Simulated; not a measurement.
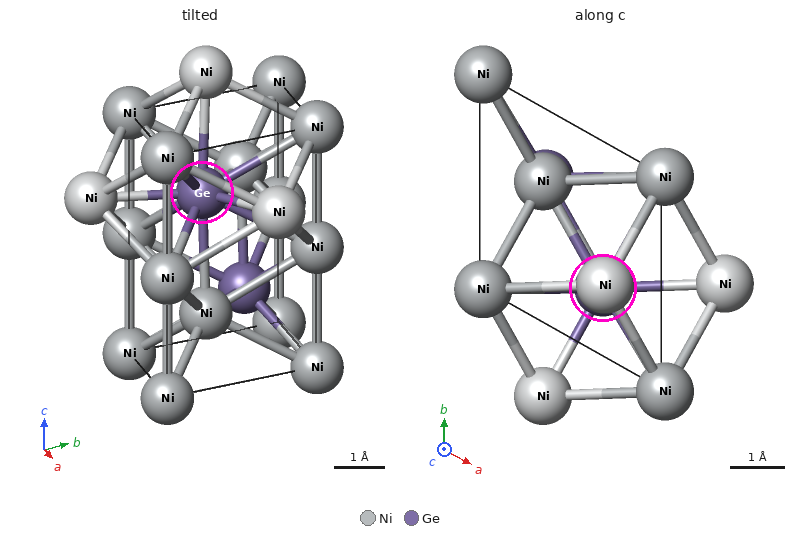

We look at a ball-and-stick model of the crystal slightly off an axis and along the c axis. Thin lines show the unit cell, with boundary atoms drawn in all their periodic places. The neighbours of the ringed atom that lie outside the box are added in fainter colours.

Cell constants: a = 3.893 Å, b = 4.007 Å, c = 5.024 Å, α = 90.00°, β = 90.00°, γ = 119.38°.

Bonding distances used: Ge–Ni up to 3.05 Å, Ni–Ni up to 2.75 Å (cut-off distances).

The composition is Ni2Ge.

Q: What extended units do the bonds make?

A: The bonds build a three-dimensional framework.

Q: Give the element and the coordination of the marked atom.

A: It is a germanium atom, bonded to eleven Ni at about 2.3 to 2.7 Å.

Q: What is the undistorted parent?

A: Strictly the space group is P2_1/m (No. 11, within 0.01 Å). It is a distorted form of a primitive hexagonal structure, space group P6_3/mmc (No. 194) within 0.25 Å: Ni₂In type.

It derives from a structure listed in the Materials Project. It was relaxed with DFT PBEsol, scalar-relativistic, plane waves, PAW under a constraint or pressure on the cell, so some stress remains.

Time and hardware: the PBEsol cell relaxation behind this (6 atoms in its input) took 3.8 min of wall time on one thread of virtual AMD Turin (Zen 5), with a peak memory of 1.3 GiB. The host was shared, so the time is rough. The program was a development build.
